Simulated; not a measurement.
# BaTiO3: molecular dynamics (part 2 of 2)

Continued. System: BaTiO3 (R3m, 20 atoms in the cell). Method: DFT, r2SCAN, plane waves, PAW; cutoff 500 eV, 4×2×2 k-mesh, Fermi–Dirac smearing of 0.146 eV. The structure derives from an entry of the Crystallography Open Database. The run did not end well. The geometry comes from this level: r2SCAN. It belongs to a series of runs on one base structure; here: NVT, Langevin thermostat at 1700 K.

Geometry of the input (Å; fractional positions):
```
2.8400  1.6397  2.3314
-5.6800  3.2793  4.6627
0.0000  -6.5587  4.6627
Ba -0.0032  -0.0016  -0.0016
Ti 0.4833  0.2417  0.2417
O  0.5098  0.2549  0.0097
O  0.0194  0.2549  0.2549
O  0.5098  0.0097  0.2549
Ba -0.0032  -0.0016  0.4984
Ti 0.4833  0.2417  0.7417
O  0.5098  0.2549  0.5097
O  0.0194  0.2549  0.7549
O  0.5098  0.0097  0.7549
Ba -0.0032  0.4984  -0.0016
Ti 0.4833  0.7417  0.2417
O  0.5098  0.7549  0.0097
O  0.0194  0.7549  0.2549
O  0.5098  0.5097  0.2549
Ba -0.0032  0.4984  0.4984
Ti 0.4833  0.7417  0.7417
O  0.5098  0.7549  0.5097
O  0.0194  0.7549  0.7549
O  0.5098  0.5097  0.7549
```

The program's output, continued
```
md step    27: t =    40.50 fs  T =   992.6 K  F+E_penalty+E_count = -40732.99318481 eV  E_kin = 2.566141 eV  (7 SCF iters)
SCF 29 converged in 8 iterations: F = -40733.004048 eV  dr2 = 1.57e-9
md step    28: t =    42.00 fs  T =  1144.9 K  F+E_penalty+E_count = -40733.00404753 eV  E_kin = 2.959876 eV  (8 SCF iters)
SCF 30 converged in 7 iterations: F = -40733.013449 eV  dr2 = 1.31e-8
md step    29: t =    43.50 fs  T =  1257.4 K  F+E_penalty+E_count = -40733.01344856 eV  E_kin = 3.250608 eV  (7 SCF iters)
SCF 31 converged in 9 iterations: F = -40733.017481 eV  dr2 = 1.39e-8
md step    30: t =    45.00 fs  T =  1192.0 K  F+E_penalty+E_count = -40733.01748137 eV  E_kin = 3.081616 eV  (9 SCF iters)
SCF 32 converged in 7 iterations: F = -40733.012956 eV  dr2 = 5.24e-9
md step    31: t =    46.50 fs  T =  1147.3 K  F+E_penalty+E_count = -40733.01295606 eV  E_kin = 2.965952 eV  (7 SCF iters)
SCF iter   1: F=—  HF=-40732.983469 eV  |F-HF|=—  |Δ(HF+E_count)|=         —  Δρ=3.52e-4  dr2=1.90e-4  dr2_τ=3.78e-3  ethr=2.29e-6  ⟨swp⟩=4.2  Hψ=3905  notcnv=0  defer=44
preconditioner: auto → Resta (q_TF=auto, 2.515 Å⁻¹)  ε∞=5.0  [insulator: Δε(μ)=1.969 eV  Ē_g=13.075 eV  σ=0.146 eV  W_gap=1.00  n_scr=78 (ndim 8)  ℏωp=26.0 eV  f_vac=0.000  D(μ)=0.01/eV (n_scr^D=0)  ε∞_Penn≈5.0]
SCF iter   2: F=—  HF=-40732.983758 eV  |F-HF|=—  |Δ(HF+E_count)|=   2.88e-4  Δρ=1.73e-4  dr2=3.90e-5  dr2_τ=6.55e-6  ethr=1.18e-7  ⟨swp⟩=2.1  Hψ=2400  notcnv=0  defer=42
SCF iter   3: F=—  HF=-40732.983761 eV  |F-HF|=—  |Δ(HF+E_count)|=   3.72e-6  Δρ=8.28e-5  dr2=1.45e-5  dr2_τ=1.76e-6  ethr=2.44e-8  ⟨swp⟩=2.0  Hψ=1831  notcnv=0  defer=42
SCF iter   4: F=—  HF=-40732.983613 eV  |F-HF|=—  |Δ(HF+E_count)|=   1.48e-4  Δρ=2.32e-5  dr2=1.22e-6  dr2_τ=1.95e-7  ethr=9.08e-9  ⟨swp⟩=2.0  Hψ=1604  notcnv=0  defer=42
SCF iter   5: F=—  HF=-40732.983613 eV  |F-HF|=—  |Δ(HF+E_count)|=   3.19e-7  Δρ=1.08e-5  dr2=2.25e-7  dr2_τ=3.20e-8  ethr=7.66e-10  ⟨swp⟩=2.0  Hψ=1998  notcnv=0  defer=42
SCF iter   6: F=—  HF=-40732.983613 eV  |F-HF|=—  |Δ(HF+E_count)|=   4.05e-8  Δρ=4.53e-6  dr2=3.41e-8  dr2_τ=5.16e-9  ethr=1.41e-10  ⟨swp⟩=2.0  Hψ=1864  notcnv=0  defer=42
SCF iter   7: F=-40732.983613 eV  HF=-40732.983613 eV  |F-HF|=8.15e-9  |Δ(HF+E_count)|=   1.25e-8  Δρ=2.10e-6  dr2=1.15e-8  dr2_τ=1.29e-9  ethr=1.25e-11  ⟨swp⟩=4.0  Hψ=4143  notcnv=0
SCF 33 converged in 7 iterations: F = -40732.983613 eV  dr2 = 1.15e-8
md step    32: t =    48.00 fs  T =  1105.7 K  F+E_penalty+E_count = -40732.98361343 eV  E_kin = 2.858384 eV  (7 SCF iters)
```

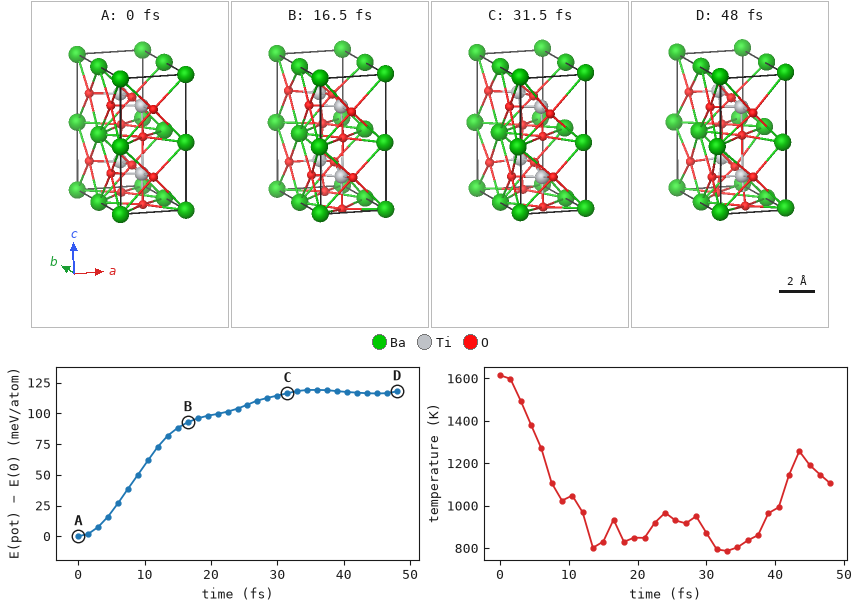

Figure 1. Frames of the molecular dynamics (ball-and-stick, simulation cell, seen slightly off an axis) above the curves, on which the letters mark them. The trajectory kept here has 33 frames over 48 fs. The temperature starts at 1615 K, ranges from 787 to 1615 K and averages 972 K over the second half. The potential energy ends 117.9 meV/atom above its first value. With the common drift removed, the root-mean-square displacement is 0.21 Å.

```
Step cancelled. What follows is not a result of the run: it is the report of the last solve that finished, which converged after 7 SCF iterations.
Free energy (F): -40732.983613 eV
Harris-Foulkes:  -40732.983613 eV  (|F-HF|=8.15e-9)
Internal energy: -40732.982059 eV  (E = F + TS)
E sigma→0 (E₀):  -40732.982836 eV
Entropy (-TS):   -0.001555 eV (-0.078 meV/atom)
Fermi energy:    11.039619 eV
--- Per-component energies (eV) ---
  E_band       = -726.313648
  E_kinetic    = 3908.458078
  E_local      = -8730.168870  (includes V_loc(G=0)·N_el)
  E_nonlocal   = 802.341984
  E_hartree    = 3427.423774
  E_xc         = -1902.922011
  E_vxc        = -2420.253246  (∫ρ·V_xc dr)
  E_paw        = -27143.860060  (= ΣΔE_a)
  E_vpaw       = -1289.319235  (= ΣTr[D̂ρ^β])
  E_aug_tail   = 0.012539  (compensation charges beyond the density's cutoff)
  E_vtau       = 147.767515  (kinetic-family band-sum trace: ∫τ·v_τ [+ j·A + Jᵃ·Aᵃ] dr)
  E_ewald      = -11093.152036
  E_core_change = -1.115456  (= ΣΔE_core)
  E_smearing   = -0.001555  (= −TS)
  E_closure    = -0.000000  (closes the sum)
  Σ components = -40732.983613   (vs F -40732.983613, Δ=0.00e0)
--- Forces (eV/Å), atoms counted from 1 ---
  atom   1  Ba    -0.91219285     0.59254013     0.75847126
  atom   2  Ti     1.20152085    -0.95712583    -0.72699456
  atom   3  O     -0.77454533     1.33542808    -0.37486596
  atom   4  O     -0.35663986    -1.48525551    -0.48864544
  atom   5  O      0.73000882    -0.75535231    -0.14188413
  atom   6  Ba     0.52433473     1.20844706     0.58782136
  atom   7  Ti     0.16706175    -1.20274583     0.87979908
  atom   8  O      0.22799454     1.05364119    -0.65807897
  atom   9  O      0.06655145    -0.30758075     0.55695318
  atom  10  O      0.23017034    -0.66437997     0.33053663
  atom  11  Ba     0.35371718    -1.27917852    -1.79347457
  atom  12  Ti    -0.66134992     0.48076235     0.23347749
  atom  13  O      1.78476619     0.09515872     0.82991744
  atom  14  O     -0.11807611    -0.16030010     0.67364476
  atom  15  O     -3.03212206     1.31728114     2.57814922
  atom  16  Ba     0.25193542     0.46754853    -0.70627305
  atom  17  Ti     0.50994952     0.74895519     1.21002576
  atom  18  O      0.13612567     1.51354286    -1.88987713
  atom  19  O     -0.75569610    -0.92259945    -1.90234009
  atom  20  O      0.42653031    -1.07880583     0.04358668
  max |Σ_I F_I| component: 5.10e-5 eV/Å
End of that report.
Error: SIGTERM received: cancelled by the caller after 32 completed MD steps
```

Trajectory as extended XYZ (Å, eV, eV/Å), 5 of the 33 frames kept, from step=0 to step=32
```
20
Lattice="2.8400 1.6397 2.3314 -5.6800 3.2793 4.6627 0.0000 -6.5587 4.6627" Properties=species:S:1:pos:R:3:forces:R:3 step=0 time_fs=0.0 energy=-40735.34159 temperature=1615.0
Ba    0.0000    0.0000   -0.0224    0.0000   0.0000  -0.0026
Ti    0.0000    0.0000    3.3805    0.0000   0.0000  -0.0495
O     0.0000    1.6082    2.4224    0.0000   0.0032   0.0174
O    -1.3928   -0.8041    2.4224   -0.0028  -0.0016   0.0174
O     1.3928   -0.8041    2.4224    0.0028  -0.0016   0.0174
Ba    0.0000   -3.2793    2.3089    0.0000   0.0000  -0.0026
Ti    0.0000   -3.2793    5.7118    0.0000   0.0000  -0.0496
O     0.0000   -1.6711    4.7538    0.0000   0.0032   0.0174
O    -1.3928   -4.0835    4.7538   -0.0028  -0.0016   0.0174
O     1.3928   -4.0835    4.7538    0.0028  -0.0016   0.0174
Ba   -2.8400    1.6397    2.3089    0.0000   0.0000  -0.0026
Ti   -2.8400    1.6397    5.7118    0.0000   0.0000  -0.0496
O    -2.8400    3.2479    4.7538    0.0000   0.0032   0.0174
O    -4.2327    0.8356    4.7538   -0.0028  -0.0016   0.0174
O    -1.4472    0.8356    4.7538    0.0028  -0.0016   0.0174
Ba   -2.8400   -1.6397    4.6403    0.0000   0.0000  -0.0026
Ti   -2.8400   -1.6397    8.0432    0.0000   0.0000  -0.0496
O    -2.8400   -0.0315    7.0851    0.0000   0.0032   0.0174
O    -4.2327   -2.4438    7.0851   -0.0028  -0.0016   0.0174
O    -1.4472   -2.4438    7.0851    0.0028  -0.0016   0.0174
20
Lattice="2.8400 1.6397 2.3314 -5.6800 3.2793 4.6627 0.0000 -6.5587 4.6627" Properties=species:S:1:pos:R:3:forces:R:3 step=8 time_fs=12.0 energy=-40733.88266 temperature=969.1
Ba   -0.0068   -0.0251   -0.0087    0.0978   0.1806  -0.5958
Ti   -0.0051    0.0783    3.2769   -1.0811   0.2416   2.2478
O    -0.0347    1.8075    2.2849    0.6305  -2.1643   1.0086
O    -1.4258   -0.6279    2.4975    0.2624  -0.5938  -1.3352
O     1.3690   -0.7952    2.4024    0.4091  -0.0175  -0.4190
Ba   -0.0212   -3.3059    2.2610   -0.2532   0.1650   0.3183
Ti   -0.0027   -3.2992    5.6396   -0.7891   0.8661   0.6495
O    -0.0378   -1.5393    4.7733    0.5863  -1.2960  -0.3257
O    -1.4911   -4.1036    4.7589    0.9780   0.6742  -0.4795
O     1.3453   -4.0350    4.6447    0.0244  -0.0776   0.4245
Ba   -2.8380    1.7013    2.3583   -0.2071  -0.0120  -0.3854
Ti   -2.8524    1.5409    5.6968    1.9251   0.7712  -1.1878
O    -2.6506    3.1736    4.7107   -1.7037  -0.7940   1.4243
O    -4.1739    0.7920    4.6631   -0.2535   0.1363   1.1337
O    -1.3320    0.7108    4.8548   -1.2628   1.1177  -0.3453
Ba   -2.8288   -1.6511    4.6824    0.2185  -0.3850  -0.2615
Ti   -2.8992   -1.6339    8.0654    0.9979  -1.5916   0.6519
O    -2.7672   -0.1053    7.1166   -0.7200   1.7386  -0.8667
O    -4.2971   -2.5140    7.2045   -0.2901   0.6585  -0.3101
O    -1.5241   -2.4845    7.2524    0.4304   0.3820  -1.3466
20
Lattice="2.8400 1.6397 2.3314 -5.6800 3.2793 4.6627 0.0000 -6.5587 4.6627" Properties=species:S:1:pos:R:3:forces:R:3 step=16 time_fs=24.0 energy=-40733.26435 temperature=967.3
Ba    0.0135   -0.0800   -0.0008    0.2672  -0.0811  -0.4880
Ti    0.0231    0.1617    3.2543   -0.5900  -1.4530   1.4981
O     0.0058    1.7483    2.2216    0.5577  -1.3916   1.2808
O    -1.4715   -0.5294    2.4865    0.8417  -0.6461  -0.9305
O     1.4118   -0.8356    2.3600   -1.2763   1.2026   0.5812
Ba   -0.0571   -3.3214    2.2336   -0.0175   0.6467   0.1930
Ti    0.0062   -3.2909    5.6271   -0.5720   1.3772  -0.1530
O     0.0007   -1.5799    4.7695    0.1082  -0.7463  -0.1244
O    -1.4840   -4.0468    4.7250    0.7850   0.0385  -0.0587
O     1.2902   -3.9859    4.5308    0.5016  -0.5385   1.0922
Ba   -2.8330    1.7637    2.4120   -0.2322  -0.3567  -0.5363
Ti   -2.7958    1.4447    5.6723    0.1655   1.2371   0.4772
O    -2.5968    3.1151    4.8184   -1.8986   1.0280  -0.5521
O    -4.1357    0.7508    4.5773    0.1983   0.4262   1.9139
O    -1.3357    0.7371    4.9523    0.5823  -0.3759  -2.1865
Ba   -2.8172   -1.6858    4.7258    0.1447  -0.0632  -0.5843
Ti   -2.9405   -1.6570    8.0855    1.4229   0.2711   0.0542
O    -2.7554    0.0053    7.1213   -0.8017  -0.8513   0.0710
O    -4.3482   -2.4666    7.2313    0.2761   0.2525  -0.3748
O    -1.4653   -2.4085    7.3035   -0.4630   0.0239  -1.1728
20
Lattice="2.8400 1.6397 2.3314 -5.6800 3.2793 4.6627 0.0000 -6.5587 4.6627" Properties=species:S:1:pos:R:3:forces:R:3 step=24 time_fs=36.0 energy=-40732.95958 temperature=836.6
Ba    0.0415   -0.1301   -0.0009    0.0430  -0.1926   0.2835
Ti    0.0222    0.2121    3.2899    0.4876  -2.5595   1.6163
O     0.1311    1.6140    2.2659    0.0464   1.7265  -0.4134
O    -1.4097   -0.4613    2.4684   -0.4665  -1.4203  -0.8411
O     1.4166   -0.8447    2.3977   -0.8587   0.8731   0.5114
Ba   -0.1002   -3.3385    2.2145    0.2528   1.3499   0.3785
Ti    0.0285   -3.2677    5.6103   -1.0220   0.3544   1.1955
O    -0.0015   -1.7187    4.7696   -0.3349   1.6333  -0.2368
O    -1.4716   -3.9824    4.7269    0.3385  -0.8191   0.1935
O     1.2656   -3.8826    4.5103    1.9918  -1.9869   0.2867
Ba   -2.8201    1.8126    2.4842   -0.0699  -0.8745  -1.1268
Ti   -2.7319    1.3943    5.6941   -0.9312   1.7962   0.7908
O    -2.7868    3.0970    4.8126   -0.3280   1.9395  -0.8890
O    -4.0742    0.7760    4.5576   -0.0578  -0.2456   1.4975
O    -1.2853    0.7961    4.8494    0.5566  -0.5219  -1.2695
Ba   -2.8105   -1.7294    4.7522    0.2558   0.2721  -0.9059
Ti   -2.9577   -1.6828    8.1024    1.6337   1.0393   0.7241
O    -2.7878    0.0703    7.1341   -0.1449  -1.5534  -0.3125
O    -4.3443   -2.4035    7.2918   -0.1497  -0.4725  -1.3136
O    -1.4261   -2.3242    7.2550   -1.2424  -0.3382  -0.1691
20
Lattice="2.8400 1.6397 2.3314 -5.6800 3.2793 4.6627 0.0000 -6.5587 4.6627" Properties=species:S:1:pos:R:3:forces:R:3 step=32 time_fs=48.0 energy=-40732.98361 temperature=1105.7
Ba    0.0678   -0.1768   -0.0275   -0.9122   0.5925   0.7585
Ti   -0.0013    0.1808    3.3561    1.2015  -0.9571  -0.7270
O     0.2145    1.6390    2.3304   -0.7745   1.3354  -0.3749
O    -1.3894   -0.4686    2.4350   -0.3566  -1.4853  -0.4886
O     1.3943   -0.7888    2.4310    0.7300  -0.7554  -0.1419
Ba   -0.1282   -3.3359    2.2221    0.5243   1.2084   0.5878
Ti    0.0203   -3.2395    5.6359    0.1671  -1.2027   0.8798
O    -0.0695   -1.6541    4.8460    0.2280   1.0536  -0.6581
O    -1.4040   -4.0036    4.6849    0.0666  -0.3076   0.5570
O     1.3884   -3.8952    4.6243    0.2302  -0.6644   0.3305
Ba   -2.8033    1.8452    2.5201    0.3537  -1.2792  -1.7935
Ti   -2.6722    1.3981    5.7676   -0.6613   0.4808   0.2335
O    -3.0418    3.2454    4.6708    1.7848   0.0952   0.8299
O    -4.0494    0.7395    4.6119   -0.1181  -0.1603   0.6736
O    -1.1808    0.8523    4.6490   -3.0321   1.3173   2.5781
Ba   -2.8165   -1.7793    4.7690    0.2519   0.4675  -0.7063
Ti   -2.9576   -1.7062    8.1628    0.5100   0.7490   1.2100
O    -2.7851   -0.0134    7.1179    0.1361   1.5135  -1.8899
O    -4.3410   -2.3104    7.2894   -0.7557  -0.9226  -1.9023
O    -1.5358   -2.2886    7.1574    0.4265  -1.0788   0.0436
```

What the run reported

| quantity | value |
| --- | --- |
| outcome | stopped at the time limit |
| mean temperature over the second half | 972 K |
| trajectory | 32 steps, 48 fs |
| ensemble | nvt_langevin |
| temperature in the input | 1700 K |
| time step | 1.5 fs |
| space group of the start (tolerance 0.01 Å) | R3m (160) |
| hardware | 4 threads of Arm Neoverse V1, 24 GiB of memory available, shared host |
| wall time | 7.6 min (CPU time 30 min) |
| peak memory | 1.5 GiB |

Diagnosis

The run was cut off by its time limit, so the output is incomplete.
